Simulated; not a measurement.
# LiNbO3: single-point calculation (part 2 of 2)

LiNbO3 (slab, 30 atoms in the cell); DFT PBE, scalar-relativistic, plane waves, PAW, no spin polarisation; cutoff 420 eV, 6×6×1 k-mesh, Gaussian smearing of 0.05 eV. The structure derives from an entry of the Crystallography Open Database.

### Output, continued
```
  k-point 1: bands = ["-55.5822", "-55.3368", "-55.1693", "-54.6176", "-54.0395", "-53.2501", "-44.9479", "-44.0618", "-43.4081", "-42.8379", "-42.2431", "-41.8100", "-31.8591", "-31.8575", "-31.7550", "-31.4850", "-31.4059", "-31.4047", "-31.3602", "-31.3598", "-31.2930", "-30.8523", "-30.8519", "-30.7381", "-30.2763", "-30.2760", "-30.1581", "-29.5043", "-29.5041", "-29.3809", "-18.2420", "-17.8028", "-17.7751", "-17.3180", "-16.9521", "-16.9011", "-16.6602", "-16.3504", "-16.2914", "-16.0751", "-15.7767", "-15.7208", "-15.4650", "-15.1702", "-15.1262", "-14.6050", "-14.2724", "-14.2412", "-5.5708", "-5.4918", "-5.2745", "-5.1747", "-5.0630", "-4.8138", "-4.6312", "-4.4299", "-4.2306", "-4.1557", "-4.1144", "-3.9820", "-3.7672", "-3.6771", "-3.5730", "-3.4448", "-3.3829", "-3.2399", "-3.0464", "-2.9567", "-2.8590", "-2.7835", "-2.6729", "-2.6021", "-2.4516", "-2.4025", "-2.3290", "-2.1958", "-2.1031", "-2.0056", "-1.8697", "-1.6400", "-1.5704", "-1.5388", "-1.4675", "-1.3975", "-1.2095", "-1.0121", "-0.9743", "-0.8927", "-0.7354", "-0.6925", "-0.6002", "-0.3558", "-0.2384", "-0.0410", "0.2056", "0.3147", "0.4313", "0.5649", "0.6094", "0.7860", "0.8135", "0.9174", "0.9527", "1.1273", "1.1655", "1.2727", "1.9726", "2.0063", "2.8257", "3.0581", "3.2329", "3.4908", "3.6625", "3.7240", "4.0481", "4.1915", "4.2152", "4.6627", "4.6861", "4.7967", "4.8589", "5.5627", "5.6562", "5.6825", "6.1115", "6.2409", "6.5313", "6.7612", "7.0022", "7.2465", "7.4202", "7.5889"]
  k-point 2: bands = ["-55.5822", "-55.3368", "-55.1693", "-54.6176", "-54.0394", "-53.2501", "-44.9479", "-44.0618", "-43.4081", "-42.8379", "-42.2431", "-41.8100", "-31.8633", "-31.8588", "-31.7547", "-31.4847", "-31.4064", "-31.4043", "-31.3598", "-31.3596", "-31.2945", "-30.8528", "-30.8517", "-30.7394", "-30.2769", "-30.2759", "-30.1590", "-29.5049", "-29.5043", "-29.3809", "-18.1331", "-17.8542", "-17.7706", "-17.2212", "-17.0067", "-16.9023", "-16.5854", "-16.4047", "-16.2981", "-16.0090", "-15.8348", "-15.7289", "-15.4033", "-15.2449", "-15.1380", "-14.5497", "-14.3741", "-14.2729", "-5.7177", "-5.5182", "-5.3273", "-5.1772", "-4.9889", "-4.7416", "-4.5137", "-4.4231", "-4.2818", "-4.2120", "-4.1386", "-3.9416", "-3.7176", "-3.5623", "-3.5144", "-3.4067", "-3.3018", "-3.2249", "-3.1434", "-3.0045", "-2.8882", "-2.7796", "-2.6662", "-2.5866", "-2.5061", "-2.3998", "-2.2840", "-2.1793", "-2.0325", "-1.9241", "-1.8281", "-1.7021", "-1.6029", "-1.5344", "-1.4361", "-1.3246", "-1.3025", "-1.0481", "-1.0023", "-0.8750", "-0.8165", "-0.7514", "-0.5493", "-0.4307", "-0.3022", "-0.1157", "0.1540", "0.3828", "0.4087", "0.6532", "0.6675", "0.8006", "0.8348", "0.9649", "1.0067", "1.0584", "1.1872", "1.2769", "1.9069", "2.0269", "2.7849", "3.0216", "3.1112", "3.3051", "3.6348", "3.7501", "3.8955", "4.1762", "4.2792", "4.5162", "4.7940", "4.8938", "4.9701", "5.2214", "5.4881", "5.6376", "5.6652", "6.3163", "6.5767", "6.9146", "6.9783", "7.2038", "7.3069", "7.4262"]
  k-point 7: bands = ["-55.5821", "-55.3368", "-55.1693", "-54.6175", "-54.0394", "-53.2501", "-44.9479", "-44.0618", "-43.4081", "-42.8379", "-42.2431", "-41.8100", "-31.8659", "-31.8601", "-31.7546", "-31.4845", "-31.4060", "-31.4047", "-31.3599", "-31.3590", "-31.2956", "-30.8532", "-30.8515", "-30.7404", "-30.2774", "-30.2756", "-30.1597", "-29.5057", "-29.5041", "-29.3809", "-17.9807", "-17.9437", "-17.7846", "-17.1122", "-17.0450", "-16.9451", "-16.5102", "-16.4168", "-16.3529", "-15.9408", "-15.8462", "-15.7848", "-15.3375", "-15.2688", "-15.1956", "-14.4824", "-14.4405", "-14.3343", "-5.8450", "-5.6557", "-5.3112", "-4.9752", "-4.9143", "-4.7965", "-4.5086", "-4.3679", "-4.2091", "-4.1100", "-4.0910", "-4.0534", "-3.6682", "-3.6558", "-3.5665", "-3.3540", "-3.3375", "-3.1862", "-3.0181", "-2.9721", "-2.8517", "-2.8271", "-2.7499", "-2.5853", "-2.5102", "-2.4822", "-2.2501", "-2.0540", "-2.0252", "-1.9856", "-1.8768", "-1.7457", "-1.6540", "-1.5091", "-1.4574", "-1.3294", "-1.1660", "-1.1593", "-1.0075", "-0.9353", "-0.8286", "-0.6440", "-0.5334", "-0.5215", "-0.3086", "0.0080", "0.0492", "0.0966", "0.5938", "0.6282", "0.7030", "0.8961", "0.9039", "0.9507", "1.0349", "1.0680", "1.1393", "1.5702", "1.7893", "2.0599", "2.6711", "2.8898", "3.0445", "3.1634", "3.6003", "3.7695", "3.7714", "4.1988", "4.3140", "4.4300", "4.7430", "4.8046", "4.9218", "4.9587", "5.4605", "5.5218", "5.7116", "6.2827", "6.6546", "6.6976", "6.9216", "7.0409", "7.0926", "7.6227"]
```

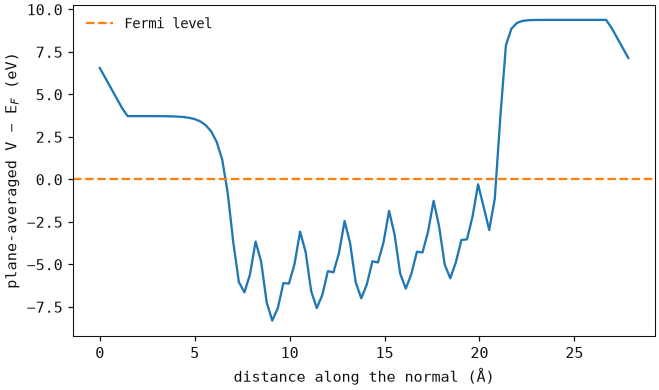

Fig. 1: Plane average of the electrostatic potential energy of an electron across the cell, from the Fermi level. The vacuum level lies 9.38 eV above the Fermi level on the upper side and 3.72 eV on the lower.

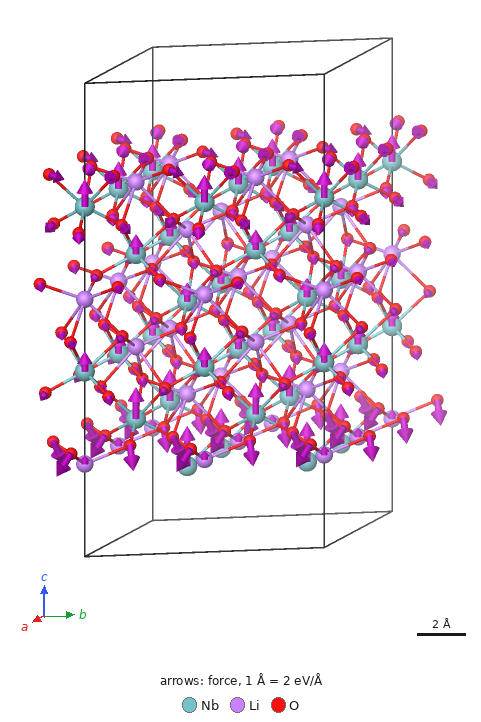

Fig. 2: Forces on the atoms as pink arrows (ball-and-stick view of the 2 × 2 repeat of the cell, with the vacuum cut short, seen slightly off an axis; bonded neighbours outside the cell are drawn too). The largest act on Nb1 (3.43 eV/Å); Nb6 (2.71 eV/Å); O3, O4, O5 (2.38 eV/Å); Nb26 (2.35 eV/Å), among others. Atoms are counted from 1 in the order of the input and aren't labelled in the picture. The geometry is not a stationary point of this energy.

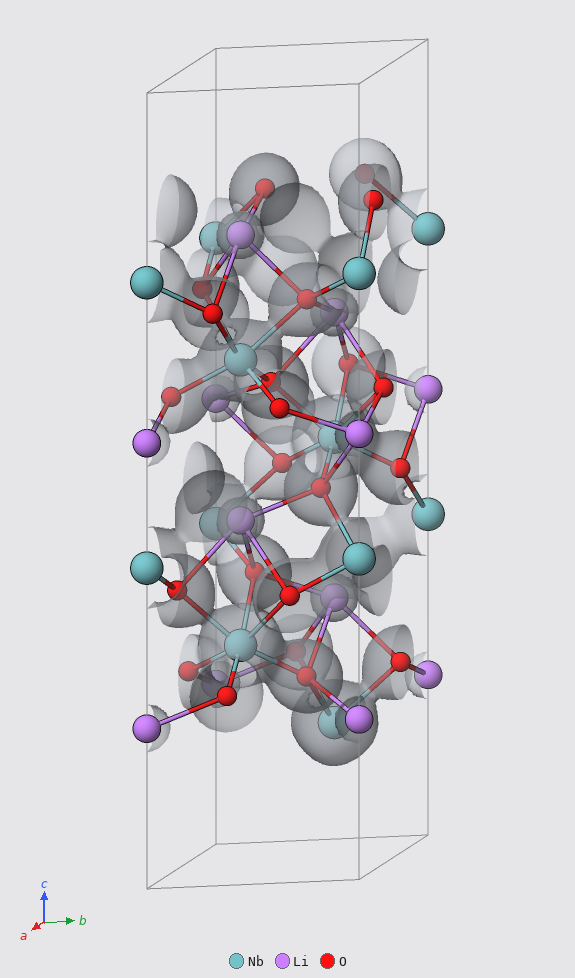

Fig. 3: Isosurface of the valence pseudo-density at 0.5 e/Å³ (grey), seen slightly off an axis. Sticks mark near contacts. At this value the density is joined into sheets; it holds about 80 % of the electrons treated as valence (semicore included). It is pinched off along the Li–O (2.08 Å) and Li–O (2.27 Å) contacts. On the grid the lowest density along these lines, outside the cores, is 1.1 e/Å³ (Nb–O, 1.88 Å), 0.2 e/Å³ (Li–O, 2.08 Å), 0.57 e/Å³ (Nb–O, 2.16 Å) and 0.1 e/Å³ (Li–O, 2.27 Å). In a PAW calculation such maps are meaningful between the atoms, not at the nuclei.

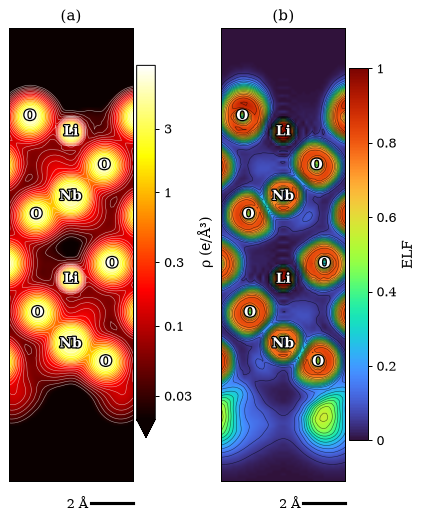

Fig. 4: (a) valence electron density; (b) electron localisation function on the (100) plane of the calculation cell, a cut from vacuum to vacuum. Nb–O (1.88 Å): ρ at the midpoint is about 1.1 e/Å³; the ELF peaks at about 0.80 in the valence shell of O, 0.5 Å from its nucleus, and drops to about 0.25 between the two atoms; no shared pair; the contact is polar. Li–O (2.08 Å): the density is about 0.27 e/Å³ at the midpoint; the ELF is about 0.50 at the midpoint. Nb–O (2.16 Å): the density is about 0.58 e/Å³ at the midpoint; the ELF peaks at about 0.85 in the valence shell of O, 0.6 Å from its nucleus, and drops to about 0.15 between the two atoms (no shared pair; the contact is polar). Li–O (2.27 Å): ρ is about 0.18 e/Å³ halfway; the ELF is about 0.40 at the midpoint; no shared pair; the contact is polar. The density dies away to nearly zero in the vacuum. The strong features right at Nb and Li lie inside the PAW spheres (semicore, d or f shells) and say nothing about bonding.

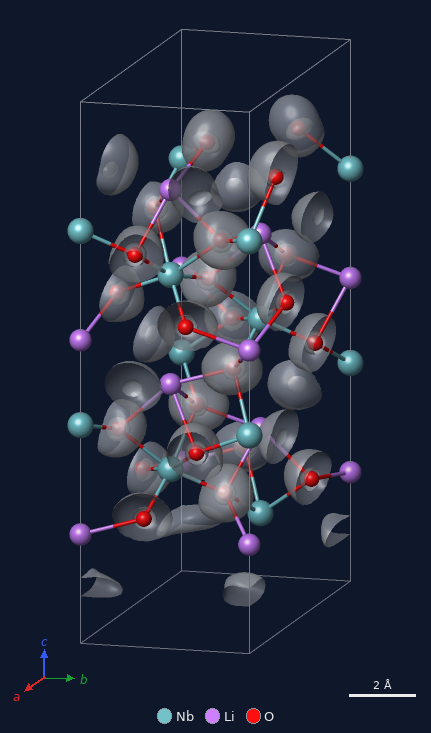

Fig. 5: Isosurface of the electron localisation function at 0.7 (grey), seen at an oblique angle. Only the valence region is drawn (cores and ρ < 0.01 e/Å³ removed). Sticks mark near contacts. Profiles from the grid: Nb–O (1.88 Å): the ELF peaks at about 0.80 in the valence shell of O, 0.5 Å from its nucleus, and drops to about 0.25 between the two atoms (a polar contact without a shared pair, in a metal). Li–O (2.08 Å): the ELF is about 0.50 at the midpoint.

This output came from the following input.

### The input
```yaml
crystal:
  lattice:
    - [5.1895017938, 0.0, 0.0]
    - [-2.5947508969, 4.4942403864, 0.0]
    - [0.0, 0.0, 28.1343915508]
  atoms:
    - { symbol: Nb, position: [0.3333333333, 0.6666666667, 0.2665776506] }
    - { symbol: Li, position: [0.0, 0.0, 0.2925736962] }
    - { symbol: O, position: [0.6194762755, 0.628250473, 0.3183171989] }
    - { symbol: O, position: [0.0087741975, 0.3805237245, 0.3183171989] }
    - { symbol: O, position: [0.371749527, 0.9912258025, 0.3183171989] }
    - { symbol: Nb, position: [0.6666666667, 0.3333333333, 0.3495986807] }
    - { symbol: Li, position: [0.3333333333, 0.6666666667, 0.3755947263] }
    - { symbol: O, position: [0.3421075308, 0.2949171397, 0.401338229] }
    - { symbol: O, position: [0.7050828603, 0.0471903911, 0.401338229] }
    - { symbol: O, position: [0.9528096089, 0.6578924692, 0.401338229] }
    - { symbol: Nb, position: [0.0, 0.0, 0.4326197108] }
    - { symbol: Li, position: [0.6666666667, 0.3333333333, 0.4586157564] }
    - { symbol: O, position: [0.2861429422, 0.9615838063, 0.4843592591] }
    - { symbol: O, position: [0.6754408641, 0.7138570578, 0.4843592591] }
    - { symbol: O, position: [0.0384161937, 0.3245591359, 0.4843592591] }
    - { symbol: Nb, position: [0.3333333333, 0.6666666667, 0.5156407409] }
    - { symbol: Li, position: [0.0, 0.0, 0.5416367865] }
    - { symbol: O, position: [0.0087741975, 0.628250473, 0.5673802892] }
    - { symbol: O, position: [0.371749527, 0.3805237245, 0.5673802892] }
    - { symbol: O, position: [0.6194762755, 0.9912258025, 0.5673802892] }
    - { symbol: Nb, position: [0.6666666667, 0.3333333333, 0.598661771] }
    - { symbol: Li, position: [0.3333333333, 0.6666666667, 0.6246578166] }
    - { symbol: O, position: [0.9528096089, 0.2949171397, 0.6504013193] }
    - { symbol: O, position: [0.3421075308, 0.0471903911, 0.6504013193] }
    - { symbol: O, position: [0.7050828603, 0.6578924692, 0.6504013193] }
    - { symbol: Nb, position: [0.0, 0.0, 0.6816828011] }
    - { symbol: Li, position: [0.6666666667, 0.3333333333, 0.7076788467] }
    - { symbol: O, position: [0.6754408641, 0.9615838063, 0.7334223494] }
    - { symbol: O, position: [0.0384161937, 0.7138570578, 0.7334223494] }
    - { symbol: O, position: [0.2861429422, 0.3245591359, 0.7334223494] }
basis:
  ecutwfc: 420
kpoints:
  mp_grid: { grid: [6, 6, 1] }
hamiltonian:
  xc: pbe
scf:
  occupations: { method: gaussian, width: 0.05 }
output:
  forces: true
  stress: true
  eigenvalues: true
  write_density: true
  write_potential: true
  elf: true
  volumetric_format: npy
efield:
  axis: 3
  dipole_correction: true
```

Command:
```bash
dft run input.yaml --threads 4 --pin off --max-ram 10240MiB --backend cpu --events-out ev --progress --plain --runs-dir out
```

### Results in brief

| quantity | value |
| --- | --- |
| outcome | converged |
| electrons treated | 204 |
| free energy | −38768.7581 eV |
| work function, top face | 9.38 eV |
| work function, bottom face | 3.72 eV |
| Fermi energy | 0.980 eV |
| gap on the k-point mesh | none (metallic) |
| work function (upper face) | 9.38 eV |
| largest force (length of the vector) | 3.428 eV/Å |
| hardware | 4 threads of Intel Xeon @ 2.50GHz (Skylake/Cascade Lake), 189 GiB of memory available, shared host |
| wall time | 59 s (CPU time 3.5 min) |
| peak memory | 2 GiB |

### Notes

The program warns: the density in the vacuum is higher than it should be, so vacuum levels may be off; the exchange-correlation potential is rough where the density is thin.
